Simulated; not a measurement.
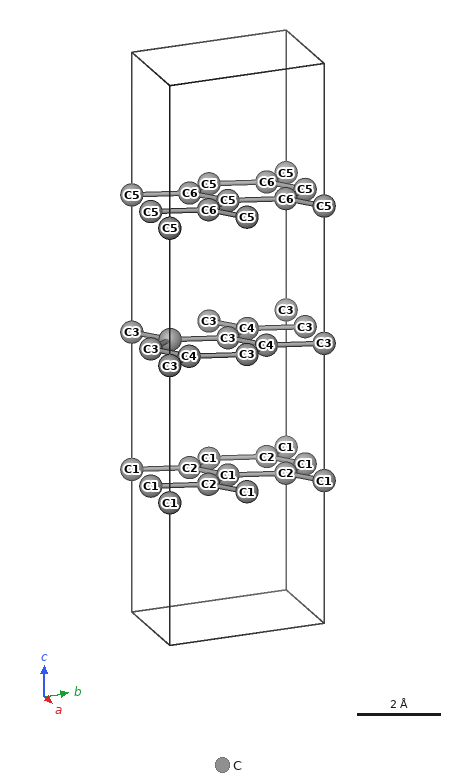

The input geometry (ball-and-stick view of the 2 × 2 repeat of the cell, with the vacuum cut short, seen slightly off an axis; atoms are numbered from 1 in the order of the input). An atom can appear more than once, as a periodic image.

# C: geometry relaxation

The run: geometry relaxation of C (slab, 6 atoms in the cell). Method and program: DFT PBE+D3(BJ), scalar-relativistic, plane waves, PAW, no spin polarisation.

The structure derives from an entry of the Crystallography Open Database. The input holds or restrains some coordinates. It belongs to a series of runs on one base structure; here: clean slab, lower half held. Figures and captions count atoms from 1; the log counts them from 0 in places.

Log:
```
Engine: dft, x86_64-unknown-linux-gnu
Pseudopotentials: kind: paw
Pseudopotential: C, paw, valence charge 4, recommended cutoff 420 eV (normal), C.paw
Functional definition: PBE
  parameter kappa = 0.804
  parameter beta = 0.06672455060314922
  exchange = pbe_x(kappa = kappa, mu = beta*pi^2/3)
  correlation = pbe_c(beta = beta)
Crystal: 6 atoms, lattice volume = 124.913 Å³
Basis set: ecut = 420 eV, 2353 PW (Γ), exchange–correlation on 36×36×320 points (8 copies of the dense FFT grid, shifted against one another)
Bands: 18, of which v1, the nominal top of the filled ones, is band 12 counted from 1 (11 counted from 0)
Symmetry: 6 space group operations
k-points: 19 of 144 (time reversal used)
Non-local potential: C, projectors of the file, l = 0: 2, l = 1: 2, l = 2: 1
PAW form: soft (Blöchl's): semilocal exchange-correlation on the pseudo side does not see the compensation charge
PAW one-centre angular grid: C, 110 points (default); XC on 64 Gauss nodes
Initial density: superposition of atomic densities (neutral atoms: chi_scale 0, normalization atom), corrected by the library's trained network
Initial wavefunctions: pseudopotential atomic-orbital guess
Functional: x = pbe(κ = 0.804, μ = 0.2195149727645171), c = pbe(β = 0.06672455060314922)
SCF iter   1: F=—  HF=-1506.378744 eV  |F-HF|=—  |Δ(HF+E_count)|=         —  Δρ=2.10e-3  dr2=6.74e-3  ethr=1.77e-3  p=-0.000 e·Å  D=-2.97e-9 V/Å  ΔV_dip=0.00 eV  dr2_dipole=6.15e-8  V_vac-E_F(+/−)=4.53/4.53 eV  ⟨swp⟩=7.2  Hψ=2034  notcnv=0
efield: sawtooth ramp at fractional position 0.9800 (placed from the atoms, in the widest stretch of the axis that holds none; the zero of the levels goes with the place), width 0.0400; the density the first Hamiltonian is built on has a dipole p = -0.000 e·Å; the dipole correction subtracts the counter field D = -2.97e-9 V/Å, which shifts the + side's vacuum level by +0.00 eV against the − side's; the planar-averaged density in the ramp window peaks in size at 1.3e-5 e/Å³
preconditioner: auto → LDOS  [metal: Δε(μ)=0.033 eV  Ē_g=15.100 eV  σ=0.100 eV  W_gap=0.18  n_scr=14 (ndim 8)  ℏωp=16.3 eV  f_vac=0.564  D(μ)=0.60/eV (n_scr^D=6)  β→1.0]
SCF iter   2: F=—  HF=-1506.379977 eV  |F-HF|=—  |Δ(HF+E_count)|=   1.23e-3  Δρ=5.10e-4  dr2=6.48e-4  ethr=2.81e-5  p=0.000 e·Å  D=5.64e-5 V/Å  ΔV_dip=-0.00 eV  dr2_dipole=7.34e-8  V_vac-E_F(+/−)=4.23/4.24 eV  ⟨swp⟩=2.6  Hψ=814  notcnv=0  defer=14
SCF iter   3: F=—  HF=-1506.379915 eV  |F-HF|=—  |Δ(HF+E_count)|=   6.27e-5  Δρ=1.65e-4  dr2=8.91e-5  ethr=2.70e-6  p=-0.000 e·Å  D=-4.09e-7 V/Å  ΔV_dip=0.00 eV  dr2_dipole=1.29e-9  V_vac-E_F(+/−)=4.29/4.29 eV  ⟨swp⟩=2.2  Hψ=578  notcnv=0  defer=14
iter 4 did not close the SCF: its close was put off for the readings that it lacked (scf_convergence_deferred on its scf_iter line)
SCF iter   4: F=-1506.379917 eV  HF=-1506.379915 eV  |F-HF|=1.41e-6  |Δ(HF+E_count)|=   4.39e-7  Δρ=3.13e-5  dr2=1.73e-6  ethr=3.71e-7  p=0.000 e·Å  D=7.68e-7 V/Å  ΔV_dip=-0.00 eV  dr2_dipole=1.91e-10  V_vac-E_F(+/−)=4.28/4.28 eV  ⟨swp⟩=2.0  Hψ=438  notcnv=0  defer=14
iter 5 did not close the SCF: its close was put off for the readings that it lacked (scf_convergence_deferred on its scf_iter line)
SCF iter   5: F=-1506.379917 eV  HF=-1506.379917 eV  |F-HF|=1.21e-7  |Δ(HF+E_count)|=   2.12e-6  Δρ=5.01e-6  dr2=2.69e-8  ethr=7.20e-9  p=-0.000 e·Å  D=-4.98e-8 V/Å  ΔV_dip=0.00 eV  dr2_dipole=1.10e-11  V_vac-E_F(+/−)=4.28/4.28 eV  ⟨swp⟩=2.0  Hψ=528  notcnv=0  defer=15
SCF iter   6: F=-1506.379917 eV  HF=-1506.379917 eV  |F-HF|=3.82e-9  |Δ(HF+E_count)|=   1.27e-7  Δρ=2.82e-6  dr2=8.76e-9  ethr=1.12e-10  p=0.000 e·Å  D=1.64e-7 V/Å  ΔV_dip=-0.00 eV  dr2_dipole=1.48e-13  V_vac-E_F(+/−)=4.28/4.28 eV  ⟨swp⟩=14.6  Hψ=2779  notcnv=0
SCF 1 converged in 6 iterations: F = -1506.379917 eV  dr2 = 8.76e-9
  greatest PAW one-centre occupation: 0.673 electrons in one spin orbital (limit 2), on the C atom at site 2 (counted from 0), in its partial waves of l = 0
relax step   1: F+E_penalty+E_count = -1506.37991746 eV  Δ(F+E_penalty+E_count) = +0.000e0 eV  max|allowed force component| = 1.180e-2 eV/Å  Δτ_max = 0.0000 Å  (6 SCF iters, dr2 threshold 2.25e-5 eV, accepted)
Initial density: handed on by an earlier stage of this run
Initial wavefunctions: those handed on with the density
iter 1 solved again at ethr=3.89e-11 eV; its pass at ethr=3.10e-3 eV (dr2=9.34e-9 eV) is discarded
SCF iter   1: F=—  HF=-1506.379893 eV  |F-HF|=—  |Δ(HF+E_count)|=         —  Δρ=2.86e-6  dr2=9.40e-9  ethr=3.89e-11  p=0.000 e·Å  D=1.64e-7 V/Å  ΔV_dip=-0.00 eV  dr2_dipole=1.46e-13  V_vac-E_F(+/−)=4.28/4.28 eV  ⟨swp⟩=1.1  Hψ=1141  notcnv=0
efield: sawtooth ramp at fractional position 0.9800 (handed on by an earlier solve), width 0.0400; the density the first Hamiltonian is built on has a dipole p = 0.000 e·Å; the dipole correction subtracts the counter field D = 1.64e-7 V/Å, which shifts the + side's vacuum level by -0.00 eV against the − side's; the planar-averaged density in the ramp window peaks in size at 6.0e-8 e/Å³
preconditioner: auto → LDOS  [metal: Δε(μ)=0.007 eV  Ē_g=15.065 eV  σ=0.100 eV  W_gap=0.04  n_scr=14 (ndim 8)  ℏωp=16.3 eV  f_vac=0.564  D(μ)=0.62/eV (n_scr^D=6)  β→1.0]
SCF iter   2: F=-1506.379917 eV  HF=-1506.379917 eV  |F-HF|=1.39e-9  |Δ(HF+E_count)|=   2.41e-5  Δρ=3.31e-6  dr2=1.40e-8  ethr=3.89e-11  p=-0.000 e·Å  D=-9.01e-8 V/Å  ΔV_dip=0.00 eV  dr2_dipole=1.34e-13  V_vac-E_F(+/−)=4.28/4.28 eV  ⟨swp⟩=10.7  Hψ=2452  notcnv=0
SCF 2 converged in 2 iterations: F = -1506.379917 eV  dr2 = 1.40e-8
relax step   2: F+E_penalty+E_count = -1506.37991745 eV  Δ(F+E_penalty+E_count) = +3.564e-9 eV  max|allowed force component| = 1.183e-2 eV/Å  Δτ_max = 0.0000 Å  (2 SCF iters, accepted)
```

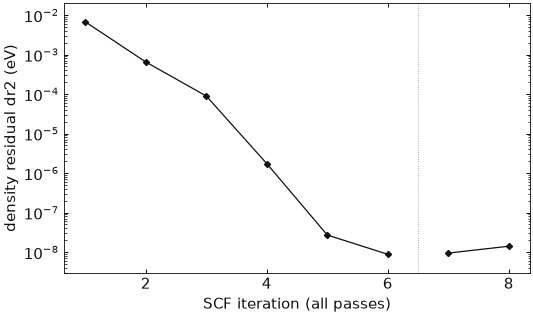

Convergence of the self-consistent field: density residual dr2 against the SCF iteration. The dotted lines part the SCF passes of the relaxation: geometry steps, rejected trials and re-solves on a re-selected basis. The passes take 6 and 2 iterations.

```
WARN: The output density's exchange-correlation potential varies sharply where the density is thin. Do not read a vacuum level from v_tot or v_xc, or from such a field of the output density. On a cell that repeats whose density bears no net charge and no dipole along the vacuum's axis use v_es (v_loc + v_h of the components); under efield.dipole_correction with no amplitude use v_es + v_field, which holds any external_charges[].barrier, or the levels of the report's work_function block, which leave it out; under a non-zero efield.amplitude the vacuum is tilted and has no level; on a cell that repeats and bears such a dipole with no correction it is tilted too, and efield.dipole_correction with no amplitude gives each side of its ramp a level where efield: is served; in a cell that repeats whose density bears a net charge (total_charge, or a fill off its count) it is curved and has none; of a slab under crystal.periodic whose density bears no net charge use v_es, which has a level on each side, short of where the two are joined; of another it falls or rises all the way out and has none; of a slab beside external_charges read slab_vacuum_level instead, which it has where they leave it neutral. The grid or the basis barely resolves most such structure, and the values can differ between equally converged runs; as a rule a tighter scf.convergence.dr2_threshold does not remove it. Where the density itself ripples (under the LDA too) a higher basis.ecutwfc lessens it. The files hold the spikes' plane waves up to the density's cutoff. Files: v_tot_of_output_density and the like, and their columns of v_z.tsv (output.write_potential); v_xc_of_output_density and the like, and their columns of v_comp_z.tsv (output.write_potential_components). Measured: with its Gaussian average of σ = 0.25 Å subtracted twice, the exchange-correlation potential is over 0.1 eV at 6 of the grid points where the equally averaged density (valence and model cores) is under 1e-3 e/Å³, and 0.167 eV at the most among them, at an averaged density of 4.2e-8 e/Å³. The input density's (outcome.potential() and, of a run that writes arrays, v_tot and v_xc) is over 0.1 eV, so measured, at 17 points of its own thin density, 0.145 eV at the most. See output.write_potential in the manual, Limitations
SCF converged after 2 iterations
Free energy (F): -1506.379917 eV
Harris-Foulkes:  -1506.379917 eV  (|F-HF|=1.39e-9)
Internal energy: -1506.376798 eV  (E = F + TS)
E sigma→0 (E₀):  -1506.378357 eV
Entropy (-TS):   -0.003120 eV (-0.520 meV/atom)
Fermi energy:    0.500242 eV
Dipole field:    D = -0.000001 V/Å  (p = -0.000000 e·Å, saw-weighted, corrected)
Work function:   Φ+ = 4.2786 eV   Φ− = 4.2785 eV
Levels:          The Fermi level and band energies are counted from a zero that moves with the ramp; work functions are not
--- Per-component energies (eV) ---
  E_band       = -207.182175
  E_kinetic    = 545.492415
  E_local      = -14752.116532  (includes V_loc(G=0)·N_el)
  E_nonlocal   = 163.821232
  E_hartree    = 7116.520008
  E_xc         = -288.015987
  E_vxc        = -356.596000  (∫ρ·V_xc dr)
  E_paw        = -596.069535  (= ΣΔE_a)
  E_vpaw       = -40.827828  (= ΣTr[D̂ρ^β])
  E_aug_tail   = 0.000045  (compensation charges beyond the density's cutoff)
  E_efield     = 0.000000  (sawtooth field / dipole correction)
  E_vefield    = 0.000000  (∫n·V_field dr)
  E_ewald      = 6304.778318
  E_disp       = -0.786762  (pairwise vdW)
  E_smearing   = -0.003120  (= −TS)
  E_closure    = -0.000000  (closes the sum)
  Σ components = -1506.379917   (vs F -1506.379917, Δ=0.00e0)
--- Forces (eV/Å), atoms counted from 1 ---
  atom   1  C     -0.00000000    -0.00000000     0.00776221
  atom   2  C      0.00000000     0.00000000    -0.01182397
  atom   3  C      0.00000000     0.00000000    -0.00000033
  atom   4  C     -0.00000000    -0.00000000     0.00000765
  atom   5  C     -0.00000000    -0.00000000    -0.00777262
  atom   6  C      0.00000000     0.00000000     0.01182932
  max |Σ_I F_I| component: 2.26e-6 eV/Å
--- Band table (eV; the first three rows and the last of 19) ---
  k-point 0: bands = ["-19.1131", "-19.0159", "-18.9073", "-7.7581", "-7.1245", "-6.4078", "-2.5281", "-2.5281", "-2.5258", "-2.5258", "-2.5101", "-2.5101", "3.9957", "4.1853", "5.0210", "6.0111", "6.0476", "7.7077"]
  k-point 1: bands = ["-18.9480", "-18.8519", "-18.7443", "-7.5582", "-6.9283", "-6.2167", "-3.1845", "-3.1781", "-3.1584", "-2.8700", "-2.8652", "-2.8470", "4.2165", "4.4079", "5.2458", "6.2346", "6.2538", "7.9222"]
  k-point 2: bands = ["-18.4546", "-18.3615", "-18.2571", "-6.9629", "-6.3452", "-5.6494", "-4.8347", "-4.8183", "-4.7892", "-3.6683", "-3.6598", "-3.6383", "4.8782", "5.0744", "5.9200", "6.8701", "6.9038", "8.5432"]
  k-point 18: bands = ["-12.1513", "-12.0915", "-12.0895", "-12.0885", "-12.0776", "-12.0214", "-10.0586", "-10.0562", "-10.0461", "0.0538", "0.4938", "0.4947", "0.5016", "0.5108", "0.9827", "10.8716", "11.0477", "11.3510"]
--- Relaxed structure (2 steps of the walk, 2 accepted, 0 SCFs on fresh bases) ---
  F+E_penalty+E_count = -1506.37991745 eV   max|allowed force component| = 1.183e-2 eV/Å
  atoms:
    - { symbol: C, position: [-1.2335811384544452e-17, -1.8503717079240062e-17, 0.35806913970000004] }
    - { symbol: C, position: [0.3333333333333333, 0.6666666666666666, 0.35806912980000005] }
    - { symbol: C, position: [-1.2335811384544452e-17, -1.8503717079240062e-17, 0.5000000050000001] }
    - { symbol: C, position: [0.6666666666666666, 0.33333333333333326, 0.49999999500000003] }
    - { symbol: C, position: [-1.2335811384544452e-17, -1.8503717079240062e-17, 0.6419308702000001] }
    - { symbol: C, position: [0.3333333333333333, 0.6666666666666666, 0.6419308603000001] }
```

Trajectory as extended XYZ (Å, eV, eV/Å), 2 frames, from step=1 to step=2:
```
6
Lattice="2.4650 0.0000 0.0000 -1.2325 2.1347 0.0000 0.0000 0.0000 23.7384" Properties=species:S:1:pos:R:3:forces:R:3 step=1 energy=-1506.37992
C     0.0000    0.0000    8.5000    0.0000   0.0000   0.0078
C     0.0000    1.4232    8.5000    0.0000   0.0000  -0.0118
C     0.0000    0.0000   11.8692    0.0000   0.0000   0.0000
C     1.2325    0.7116   11.8692    0.0000   0.0000   0.0000
C     0.0000    0.0000   15.2384    0.0000   0.0000  -0.0078
C     0.0000    1.4232   15.2384    0.0000   0.0000   0.0118
6
Lattice="2.4650 0.0000 0.0000 -1.2325 2.1347 0.0000 0.0000 0.0000 23.7384" Properties=species:S:1:pos:R:3:forces:R:3 step=2 energy=-1506.37992
C     0.0000    0.0000    8.5000    0.0000   0.0000   0.0078
C     0.0000    1.4232    8.5000    0.0000   0.0000  -0.0118
C     0.0000    0.0000   11.8692    0.0000   0.0000   0.0000
C     1.2325    0.7116   11.8692    0.0000   0.0000   0.0000
C     0.0000    0.0000   15.2384    0.0000   0.0000  -0.0078
C     0.0000    1.4232   15.2384    0.0000   0.0000   0.0118
```

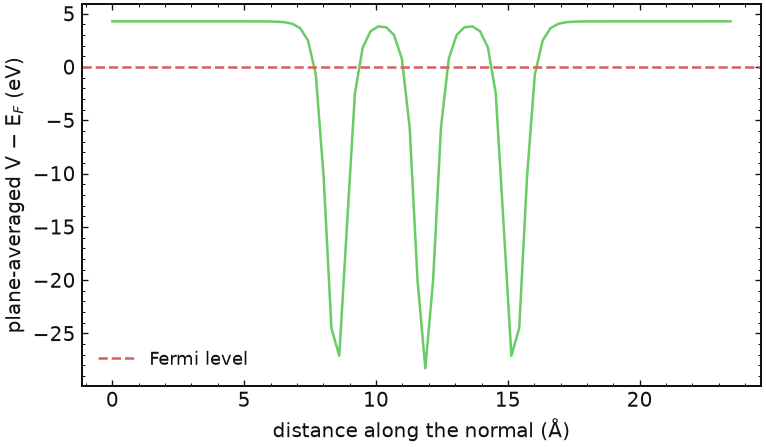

Plane average of the electrostatic potential energy of an electron across the cell, from the Fermi level. The vacuum level lies 4.28 eV above the Fermi level.

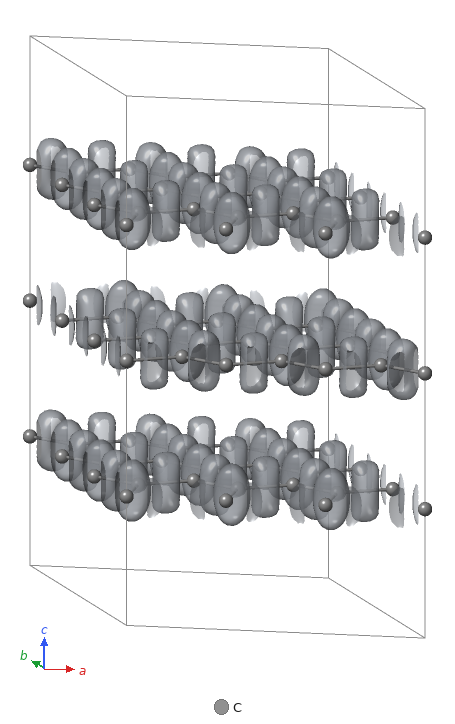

Isosurface of the electron localisation function at 0.75 (grey), seen slightly off an axis. Core shells and regions of very low density are left out. Sticks mark near contacts. The fields are those of the smooth PAW valence density.

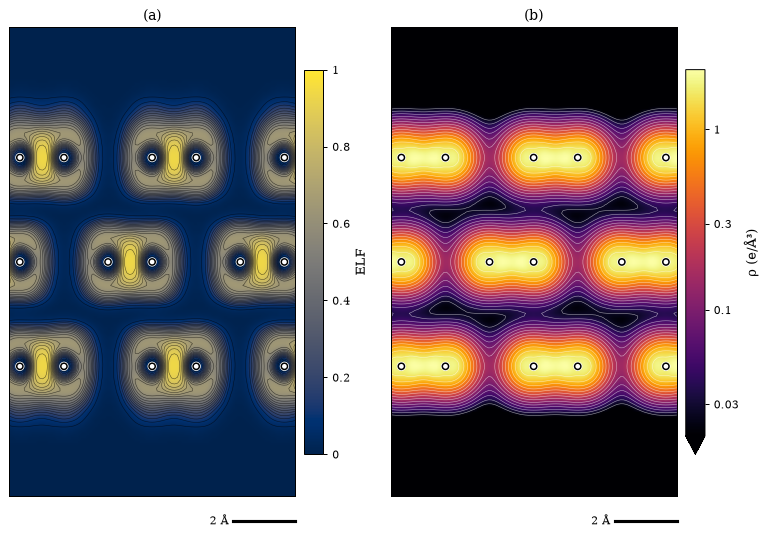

(a) electron localisation function; (b) valence electron density on the (110) plane of the calculation cell, a cut from vacuum to vacuum. Circles mark the nuclei in the plane (C). Atoms in the plane: C. The density dies away to nearly zero in the vacuum.

The run was set up as follows.

The input:
```yaml
crystal:
  lattice:
    - [2.4649796655, 0.0, 0.0]
    - [-1.2324898327, 2.1347350101, 0.0]
    - [0.0, 0.0, 23.7384328658]
  atoms:
    - { symbol: C, position: [0.0, 0.0, 0.3580691397] }
    - { symbol: C, position: [0.3333333333, 0.6666666667, 0.3580691298] }
    - { symbol: C, position: [0.0, 0.0, 0.500000005] }
    - { symbol: C, position: [0.6666666667, 0.3333333333, 0.499999995] }
    - { symbol: C, position: [0.0, 0.0, 0.6419308702] }
    - { symbol: C, position: [0.3333333333, 0.6666666667, 0.6419308603] }
basis:
  ecutwfc: 420
kpoints:
  mp_grid: { grid: [12, 12, 1] }
hamiltonian:
  xc: pbe
  dispersion: d3bj
scf:
  occupations: { method: gaussian, width: 0.1 }
output:
  forces: true
  eigenvalues: true
  write_density: true
  write_potential: true
  elf: true
  volumetric_format: npy
relax:
  adjacent_minimum: "off"
  f_tol: 0.03
  max_steps: 70
  constraints: [{ sites: [0, 1] }]
efield:
  axis: 3
  dipole_correction: true
  ramp_width: 0.04
```

Command:
```bash
dft run input.yaml --threads 2 --pin off --max-ram 5120MiB --backend cpu --events-out ev --progress --plain --runs-dir out
```

Results in brief:

| quantity | value |
| --- | --- |
| outcome | converged under the restraints of the input |
| electrons treated | 24 |
| free energy | −1506.3799 eV |
| vacuum level above the Fermi level, top face | 4.28 eV |
| vacuum level above the Fermi level, bottom face | 4.28 eV |
| Fermi energy | 0.500 eV |
| gap on the k-point mesh | 0.007 eV |
| final volume | 124.91 Å³ |
| work function (upper face) | 4.28 eV |
| largest force (length of the vector) at the end, held atoms and coordinates included | 0.012 eV/Å |
| hardware | 2 threads of Intel Xeon @ 2.90GHz (Ice Lake), 32 GiB of memory available, shared host |
| wall time | 3.3 s (CPU time 6.3 s) |
| peak memory | 0.41 GiB |

Notes:

The program warns: the exchange-correlation potential is rough where the density is thin.
